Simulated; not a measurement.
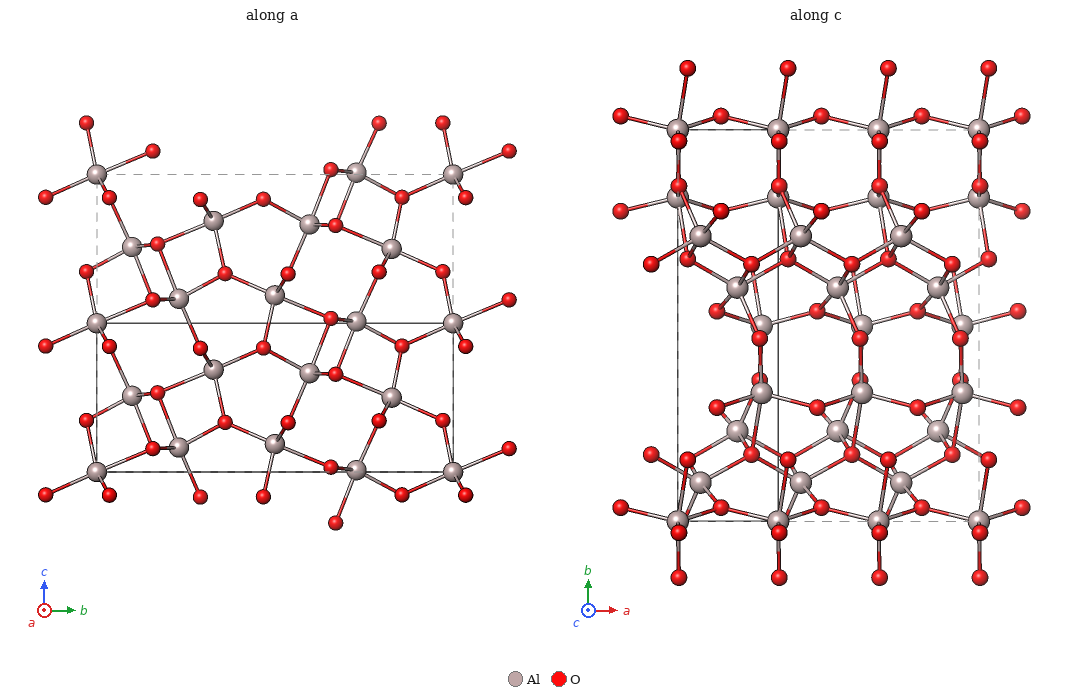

Figure: ball-and-stick view along the a axis and along the c axis. The unit cell (solid box) is repeated to 3×1×2 cells. A few atoms beyond the faces are included.

Al2O3, a = 3.31 Å, b = 12.40 Å, c = 5.38 Å, α = 90.00°, β = 106.03°, γ = 90.00°.

Level of theory and settings: DFT PBE, scalar-relativistic, plane waves, PAW, plane waves up to 420 eV, an 8×2×6 mesh of k-points, Gaussian smearing of 0.02 eV, no spin polarisation.

Q: What does the calculation say: metal or gapped?

A: An insulator at this level, with a gap of 3.57 eV on the k-mesh (the true edges may lie between mesh points, so the gap can be somewhat smaller).

Q: Under what pressure is the structure?

A: The computed pressure is -13.0 GPa (stretched: it would shrink). The stress isn't hydrostatic: its largest component is 14.0 GPa in size.

Starting structure: a structure listed in the Materials Project. The cell was then strained or its atoms displaced on purpose. The program was used for an electronic-structure calculation on it.

At this level of theory the cell isn't at rest (stretched, at -13 GPa and force components up to 0.7 eV/Å), so its distances can differ from those at equilibrium, the more so the softer the solid.

Timing: the PBE single point behind this (20 atoms in its input) took 12 s of wall time on 4 threads of Arm Neoverse V2, with a peak memory of 0.89 GiB. The command was `dft run input.yaml --threads 4 --pin off --max-ram 7168MiB --backend cpu --events-out ev --progress --plain --runs-dir out`. The host was shared with other jobs. The program was a development build.
